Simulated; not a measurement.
**Geometry relaxation, with input and output: PbS**

The run: geometry relaxation of PbS (Fm-3m, 2 atoms in the cell). Method and program: DFT PBE+D3(BJ), scalar-relativistic, plane waves, PAW, no spin polarisation.

The structure derives from an entry of the Crystallography Open Database. Figures and captions count atoms from 1; the log counts them from 0 in places.

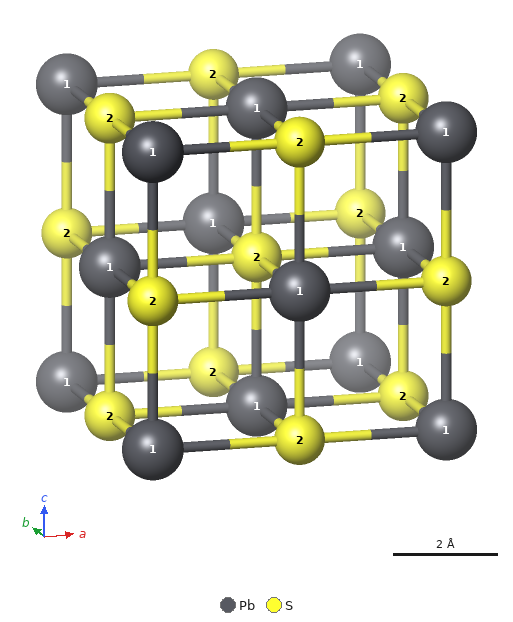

The structure as given in the input (ball-and-stick view of the cell 4 times as large as that of the calculation, set on its symmetry axes, seen slightly off an axis; atoms are numbered from 1 in the order of the input).

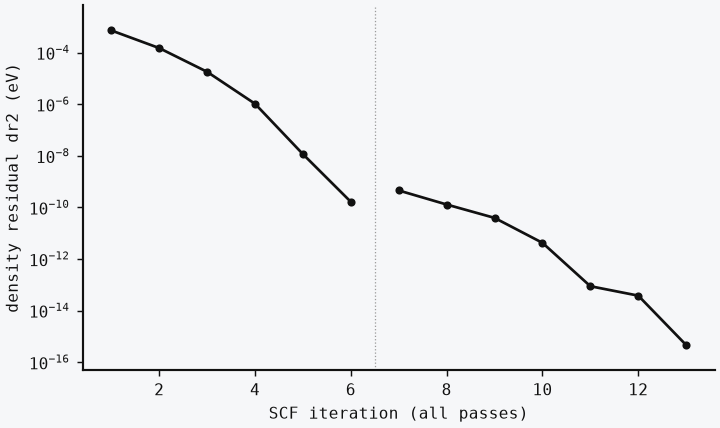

Convergence of the self-consistent field: density residual dr2 against the SCF iteration. The dotted lines part the SCF passes of the relaxation: geometry steps, rejected trials and re-solves on a re-selected basis. The passes take 6 and 7 iterations.

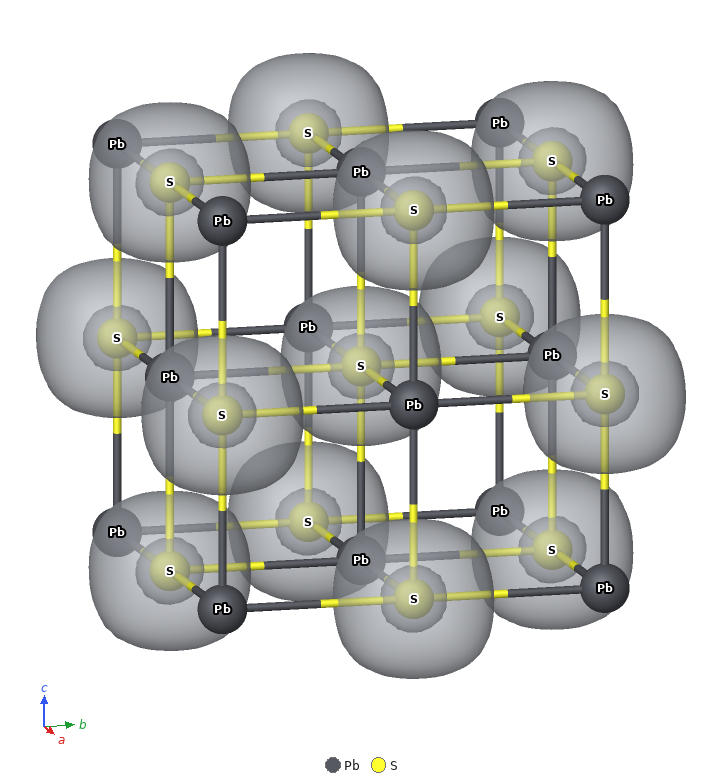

Isosurface of the electron localisation function at 0.65 (grey), seen slightly off an axis. Core shells and regions of very low density are left out. Sticks mark near contacts. The outline is the cell set on symmetry axes. Values along the shortest contacts: Pb–S (2.97 Å): the ELF peaks at about 0.85 in the valence shell of S, 0.8 Å from its nucleus, and drops to about 0.20 between the two atoms. In a PAW calculation such maps are meaningful between the atoms, not at the nuclei.

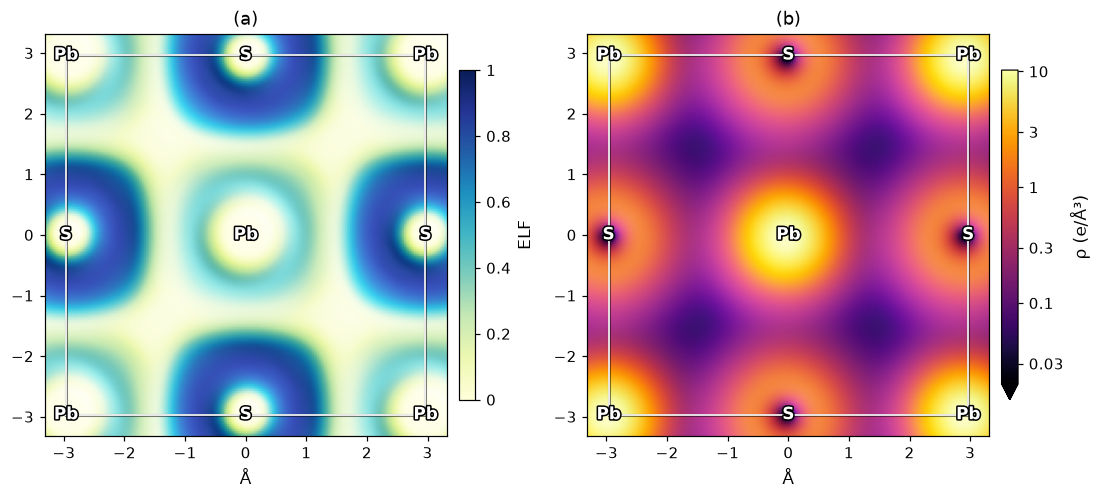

(a) ELF; (b) valence charge density (pseudo) on the (100) plane of the conventional cell. Atoms in the plane: Pb and S. Pb–S (2.97 Å): ρ at the midpoint is about 0.22 e/Å³; the ELF peaks at about 0.85 in the valence shell of S, 0.8 Å from its nucleus, and drops to about 0.20 between the two atoms. Away from the nuclei the density in this plane falls to 0.05 e/Å³ at its lowest.

These pictures come from the run below.

### The input
```yaml
crystal:
  lattice:
    - [0.0, 2.96575, 2.96575]
    - [2.96575, 0.0, 2.96575]
    - [2.96575, 2.96575, 0.0]
  atoms:
    - { symbol: Pb, position: [0.0, 0.0, 0.0] }
    - { symbol: S, position: [0.5, 0.5, 0.5] }
basis:
  ecutwfc: 420
kpoints:
  mp_grid: { grid: [10, 10, 10] }
hamiltonian:
  xc: pbe
  dispersion: d3bj
scf:
  occupations: { method: gaussian, width: 0.02 }
output:
  forces: true
  stress: true
  eigenvalues: true
  write_density: true
  write_potential: true
  elf: true
  volumetric_format: npy
relax:
  adjacent_minimum: "off"
  f_tol: 0.02
  max_steps: 70
  cell: { stress_tol: 0.1 }
```

Run as:
```bash
dft run input.yaml --threads 2 --pin off --max-ram 5120MiB --backend cpu --events-out ev --progress --plain --runs-dir out
```

### The program's output
```
Engine: dft, aarch64-unknown-linux-gnu
Pseudopotentials: kind: paw
Pseudopotential: Pb, paw, valence charge 14, recommended cutoff 420 eV (normal), Pb.paw
Pseudopotential: S, paw, valence charge 6, recommended cutoff 420 eV (normal), S.paw
Functional definition: PBE
  parameter kappa = 0.804
  parameter beta = 0.06672455060314922
  exchange = pbe_x(kappa = kappa, mu = beta*pi^2/3)
  correlation = pbe_c(beta = beta)
Crystal: 2 atoms, lattice volume = 52.172 Å³
Basis set: ecut = 420 eV, 965 PW (Γ), exchange–correlation on 60×60×60 points (8 copies of the dense FFT grid, shifted against one another)
Bands: 14, of which v1, the nominal top of the filled ones, is band 10 counted from 1 (9 counted from 0)
Symmetry: 48 space group operations
Space group: Fm-3m (ITA 225), of the structure as read, at distance tolerance 3.7e-5 Å
k-points: 47 of 1000
Non-local potential: Pb, projectors of the file, l = 0: 2, l = 1: 2, l = 2: 2, l = 3: 2
Non-local potential: S, projectors of the file, l = 0: 2, l = 1: 2, l = 2: 2
PAW form: soft (Blöchl's): semilocal exchange-correlation on the pseudo side does not see the compensation charge
PAW one-centre angular grid: Pb, 590 points (default); XC on 64 Gauss nodes
PAW one-centre angular grid: S, 110 points (default); XC on 64 Gauss nodes
Initial density: superposition of atomic densities (neutral atoms: chi_scale 0, normalization atom), corrected by the library's trained network
Initial wavefunctions: pseudopotential atomic-orbital guess
Functional: x = pbe(κ = 0.804, μ = 0.2195149727645171), c = pbe(β = 0.06672455060314922)
SCF iter   1: F=—  HF=-12810.253028 eV  |F-HF|=—  |Δ(HF+E_count)|=         —  Δρ=9.47e-4  dr2=7.24e-4  ethr=1.77e-3  ⟨swp⟩=6.5  Hψ=4032  notcnv=0
preconditioner: auto → none  [insulator: Δε(μ)=0.364 eV  Ē_g=15.459 eV  σ=0.020 eV  W_gap=1.00  n_scr=14 (ndim 8)  ℏωp=23.0 eV  f_vac=0.000  D(μ)=0.00/eV (n_scr^D=0)  ε∞_Penn≈3.2]
SCF iter   2: F=—  HF=-12810.251776 eV  |F-HF|=—  |Δ(HF+E_count)|=   1.25e-3  Δρ=5.03e-4  dr2=1.50e-4  ethr=3.62e-6  ⟨swp⟩=2.1  Hψ=1586  notcnv=0
SCF iter   3: F=—  HF=-12810.251774 eV  |F-HF|=—  |Δ(HF+E_count)|=   2.33e-6  Δρ=1.77e-4  dr2=1.80e-5  ethr=7.52e-7  ⟨swp⟩=2.4  Hψ=1111  notcnv=0
SCF iter   4: F=—  HF=-12810.251781 eV  |F-HF|=—  |Δ(HF+E_count)|=   7.24e-6  Δρ=4.68e-5  dr2=1.04e-6  ethr=9.02e-8  ⟨swp⟩=2.1  Hψ=854  notcnv=0
iter 5 did not close the SCF: its close was put off for the readings that it lacked (scf_convergence_deferred on its scf_iter line)
SCF iter   5: F=-12810.251781 eV  HF=-12810.251781 eV  |F-HF|=3.55e-9  |Δ(HF+E_count)|=   1.14e-8  Δρ=5.19e-6  dr2=1.16e-8  ethr=5.20e-9  ⟨swp⟩=2.0  Hψ=1127  notcnv=0
SCF iter   6: F=-12810.251781 eV  HF=-12810.251781 eV  |F-HF|=1.11e-10  |Δ(HF+E_count)|=   2.32e-9  Δρ=5.94e-7  dr2=1.64e-10  ethr=5.81e-11  ⟨swp⟩=5.8  Hψ=3735  notcnv=0
SCF 1 converged in 6 iterations: F = -12810.251781 eV  dr2 = 1.64e-10
  greatest PAW one-centre occupation: 0.982 electrons in one spin orbital (limit 2), on the Pb atom at site 0 (counted from 0), in its partial waves of l = 2
relax step   1: F+E_penalty+E_count = -12810.25178078 eV  Δ(F+E_penalty+E_count) = +0.000e0 eV  max|allowed force component| = 4.076e-30 eV/Å  Δτ_max = 0.0000 Å  P = +0.080 GPa  Ω = 52.172 Å³  (6 SCF iters, dr2 threshold 1.00e-7 eV, accepted)
Initial density: handed on by an earlier stage of this run
Initial wavefunctions: pseudopotential atomic-orbital guess (no wavefunctions were taken with the density)
iter 1 solved again at ethr=2.44e-7 eV; its pass at ethr=3.10e-3 eV (dr2=4.88e-5 eV) is discarded
SCF iter   1: F=—  HF=-12810.251784 eV  |F-HF|=—  |Δ(HF+E_count)|=         —  Δρ=1.15e-6  dr2=4.52e-10  ethr=2.44e-7  ⟨swp⟩=3.6  Hψ=5974  notcnv=0
eigensolver tolerance schedule: the retry pair's looser diagonalisation over-reported the residual by 107877.07 of it (diagonalisation noise at an unbounded share of the residual, at the tolerance the schedule requests for it); recorded, not acted on — ethr = c·dr2/N_el stays at c = 1.0e-1
preconditioner: auto → none  [insulator: Δε(μ)=0.357 eV  Ē_g=15.459 eV  σ=0.020 eV  W_gap=1.00  n_scr=14 (ndim 8)  ℏωp=23.0 eV  f_vac=0.000  D(μ)=0.00/eV (n_scr^D=0)  ε∞_Penn≈3.2]
SCF iter   2: F=—  HF=-12810.251781 eV  |F-HF|=—  |Δ(HF+E_count)|=   3.03e-6  Δρ=5.42e-7  dr2=1.29e-10  ethr=2.26e-12  ⟨swp⟩=3.5  Hψ=1463  notcnv=0
iter 3 did not close the SCF: its close was put off for the readings that it lacked (scf_convergence_deferred on its scf_iter line)
SCF iter   3: F=-12810.251781 eV  HF=-12810.251781 eV  |F-HF|=2.36e-11  |Δ(HF+E_count)|=  1.27e-11  Δρ=3.09e-7  dr2=3.91e-11  ethr=1.00e-12  ⟨swp⟩=1.0  Hψ=658  notcnv=0
iter 4 did not close the SCF: its close was put off for the readings that it lacked (scf_convergence_deferred on its scf_iter line)
SCF iter   4: F=-12810.251781 eV  HF=-12810.251781 eV  |F-HF|=7.28e-12  |Δ(HF+E_count)|=  1.82e-12  Δρ=9.72e-8  dr2=4.22e-12  ethr=1.00e-12  ⟨swp⟩=1.3  Hψ=710  notcnv=0
iter 5 did not close the SCF: its close was put off for the readings that it lacked (scf_convergence_deferred on its scf_iter line)
SCF iter   5: F=-12810.251781 eV  HF=-12810.251781 eV  |F-HF|=0.00e0  |Δ(HF+E_count)|=  1.82e-12  Δρ=1.52e-8  dr2=8.76e-14  ethr=1.00e-12  ⟨swp⟩=1.0  Hψ=658  notcnv=0
iter 6 did not close the SCF: its close was put off for the readings that it lacked (scf_convergence_deferred on its scf_iter line)
SCF iter   6: F=-12810.251781 eV  HF=-12810.251781 eV  |F-HF|=1.46e-11  |Δ(HF+E_count)|=  7.28e-12  Δρ=9.29e-9  dr2=3.78e-14  ethr=1.00e-12  ⟨swp⟩=1.0  Hψ=658  notcnv=0
SCF iter   7: F=-12810.251781 eV  HF=-12810.251781 eV  |F-HF|=3.64e-12  |Δ(HF+E_count)|=  1.09e-11  Δρ=1.12e-9  dr2=4.59e-16  ethr=1.00e-12  ⟨swp⟩=3.1  Hψ=2189  notcnv=0
SCF 2 converged in 7 iterations: F = -12810.251781 eV  dr2 = 4.59e-16
relax step   2: F+E_penalty+E_count = -12810.25178078 eV  Δ(F+E_penalty+E_count) = -6.185e-11 eV  max|allowed force component| = 5.160e-30 eV/Å  Δτ_max = 0.0000 Å  P = +0.080 GPa  Ω = 52.172 Å³  stress off target by 8.03e-2 GPa  SCF on the basis re-selected at this cell (its energy is not comparable with the rows above)  (7 SCF iters)
basis re-selected at this cell: Δ(F+E_penalty+E_count) = -6.185e-11 eV, ΔP = -0.000 GPa vs the last step (what re-selecting the basis moved, of the pressure what is left beyond the Pulay correction that the steps carried, after the strain that the cell walked since its last selection, with what the two solves' SCF thresholds leave and, on support functions, any second-order correction that the steps lacked; it is no measure of the basis error at this ecutwfc). This SCF's stress stands 8.03e-2 GPa from its target on what of the cell is left free (relax.cell.stress_tol is 1.00e-1 GPa) and its largest allowed force component is 5.16e-30 eV/Å (relax.f_tol is 2.00e-2 eV/Å): within both
SCF converged after 7 iterations
Free energy (F): -12810.251781 eV
Harris-Foulkes:  -12810.251781 eV  (|F-HF|=3.64e-12)
Internal energy: -12810.251781 eV  (E = F + TS)
E sigma→0 (E₀):  -12810.251781 eV
Fermi energy:    8.635110 eV
--- Per-component energies (eV) ---
  E_band       = -55.206895
  E_kinetic    = 393.750236
  E_local      = -1221.455907  (includes V_loc(G=0)·N_el)
  E_nonlocal   = 378.543084
  E_hartree    = 474.955809
  E_xc         = -318.623979
  E_vxc        = -220.611210  (∫ρ·V_xc dr)
  E_paw        = -11003.370087  (= ΣΔE_a)
  E_vpaw       = -335.344767  (= ΣTr[D̂ρ^β])
  E_aug_tail   = 0.000052  (compensation charges beyond the density's cutoff)
  E_ewald      = -1513.356403
  E_disp       = -0.694586  (pairwise vdW)
  E_smearing   = -0.000000  (= −TS)
  E_closure    = 0.000000  (closes the sum)
  Σ components = -12810.251781   (vs F -12810.251781, Δ=0.00e0)
--- Forces (eV/Å), atoms counted from 1 ---
  atom   1  Pb    -0.00000000     0.00000000    -0.00000000
  atom   2  S      0.00000000     0.00000000     0.00000000
  max |Σ_I F_I| component: 8.09e-30 eV/Å
--- Stress (GPa, compression-positive) ---
        0.080299      -0.000000       0.000000
       -0.000000       0.080299      -0.000000
        0.000000       0.000000       0.080299
  P = ⅓ Tr σ = 0.0803 GPa (0.803 kbar)
--- Band table (eV; the first three rows and the last of 47) ---
  k-point 0: bands = ["-8.3805", "-8.3805", "-8.3805", "-8.3646", "-8.3646", "-5.1473", "2.4240", "6.2754", "6.2754", "6.2754", "13.6656", "13.6656", "13.6656", "15.1498"]
  k-point 1: bands = ["-8.3800", "-8.3782", "-8.3782", "-8.3655", "-8.3655", "-5.0616", "2.1217", "6.3023", "6.3023", "6.5050", "12.7779", "13.1132", "13.1132", "15.1381"]
  k-point 2: bands = ["-8.3801", "-8.3801", "-8.3790", "-8.3599", "-8.3599", "-4.8160", "1.4099", "6.3806", "6.3806", "7.0086", "11.4238", "12.1346", "12.1346", "15.1553"]
  k-point 46: bands = ["-8.4801", "-8.3773", "-8.3601", "-8.3506", "-8.3196", "-3.4399", "0.5719", "3.7670", "4.2962", "7.0913", "11.0437", "12.8554", "13.3774", "15.7939"]
--- Relaxed structure (1 steps of the walk, 1 accepted, 1 SCFs on fresh bases) ---
  F+E_penalty+E_count = -12810.25178078 eV   max|allowed force component| = 5.160e-30 eV/Å   (the final SCF, on the basis selected at the relaxed cell)
  cell:  # Å, volume = 52.1715 Å³
    - [0.0, 2.96575, 2.96575]
    - [2.96575, 0.0, 2.96575]
    - [2.96575, 2.96575, 0.0]
  atoms:
    - { symbol: Pb, position: [0.0, 0.0, 0.0] }
    - { symbol: S, position: [0.5, 0.5, 0.5] }
```

### Trajectory as extended XYZ (Å, eV, eV/Å), 2 frames, from step=1 to step=2
```
2
Lattice="0.0000 2.9657 2.9657 2.9657 0.0000 2.9657 2.9657 2.9657 0.0000" Properties=species:S:1:pos:R:3:forces:R:3 step=1 energy=-12810.25178 pressure_GPa=0.08
Pb    0.0000    0.0000    0.0000    0.0000   0.0000   0.0000
S     2.9657    2.9657    2.9657    0.0000   0.0000   0.0000
2
Lattice="0.0000 2.9657 2.9657 2.9657 0.0000 2.9657 2.9657 2.9657 0.0000" Properties=species:S:1:pos:R:3:forces:R:3 step=2 energy=-12810.25178 pressure_GPa=0.08
Pb    0.0000    0.0000    0.0000    0.0000   0.0000   0.0000
S     2.9657    2.9657    2.9657    0.0000   0.0000   0.0000
```

### Summary

| quantity | value |
| --- | --- |
| outcome | converged |
| space group (tolerance 0.01 Å) | Fm-3m (225) |
| electrons treated | 20 |
| free energy | −12810.2518 eV |
| Fermi energy | 8.635 eV |
| gap on the k-point mesh | 0.36 eV |
| pressure | 0.08 GPa |
| final volume | 52.17 Å³ |
| largest force (length of the vector) at the end | under 0.001 eV/Å |
| final cell | a = 4.194 Å, b = 4.194 Å, c = 4.194 Å, α = 60.00°, β = 60.00°, γ = 60.00° |
| hardware | 2 threads of Arm Neoverse V2, 24 GiB of memory available, shared host |
| wall time | 2.1 s (CPU time 3.9 s) |
| peak memory | 0.35 GiB |

### Notes

Spin–orbit coupling is left out, which matters for Pb.
